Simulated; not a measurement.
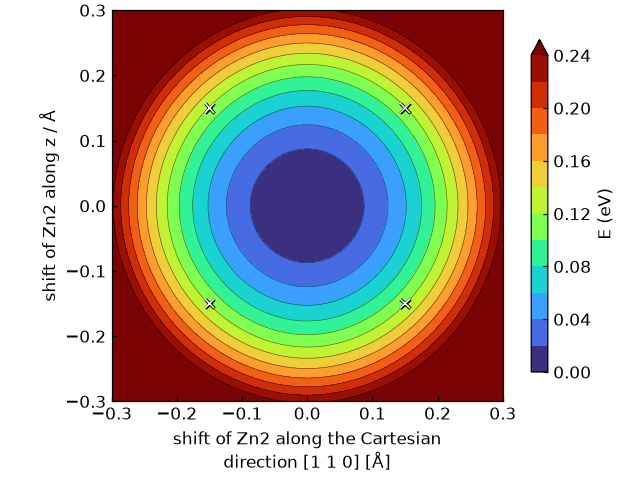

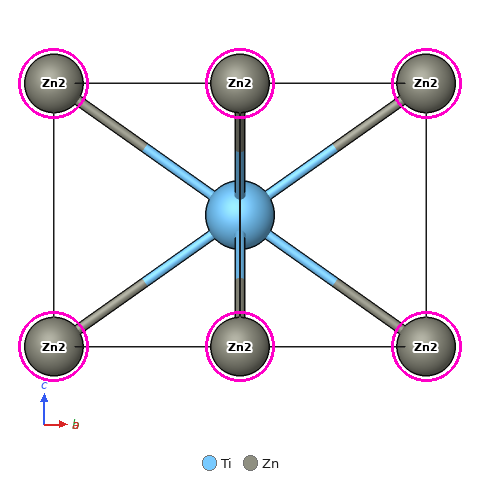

Energy landscape of TiZn (Pm-3m, No. 221; 2 atoms in the cell). Atom Zn2 is moved over a plane while all other atoms and the cell stay fixed (its periodic images move with it) (x, y and z along the cube axes). The first coordinate is: shift of Zn2 along the Cartesian direction [1 1 0]; the second: shift of Zn2 along z. The scan uses a 5 × 5 grid; 8 points were computed and 13 follow by symmetry. At 4 points there is no value. Points are written as (first, second). All energies are given in eV per cell relative to the lowest grid point. The reference cell is the one listed in the database, not relaxed at this level. Level of theory: DFT PBEsol, scalar-relativistic, plane waves, PAW. Settings: cutoff 420 eV, k-mesh 16×16×16, gaussian smearing 0.15 eV, no spin polarisation.

In the figure: filled contours, crosses at grid points without a value, one colour for all values above the top of the scale. Between grid points the surface is interpolated. The second picture is the structure at the lowest point

What does the map say about the system?

Answer. The lowest grid point is at (0.00 Å, 0.00 Å). No other kind of well shows on this grid. The highest grid point, (−0.30 Å, −0.30 Å), lies 0.532 eV above the lowest. Near the minimum the well is nearly round, with a curvature of about 5 eV/Å².

The values on the grid:

| second ↓, first → | −0.30 | −0.15 | 0.00 | 0.15 | 0.30 |
| --- | --- | --- | --- | --- | --- |
| 0.30 | 0.532 | 0.306 | 0.236 | 0.306 | 0.532 |
| 0.15 | 0.315 | – | 0.058 | – | 0.315 |
| 0.00 | 0.245 | 0.058 | 0.000 | 0.058 | 0.245 |
| −0.15 | 0.315 | – | 0.058 | – | 0.315 |
| −0.30 | 0.532 | 0.306 | 0.236 | 0.306 | 0.532 |
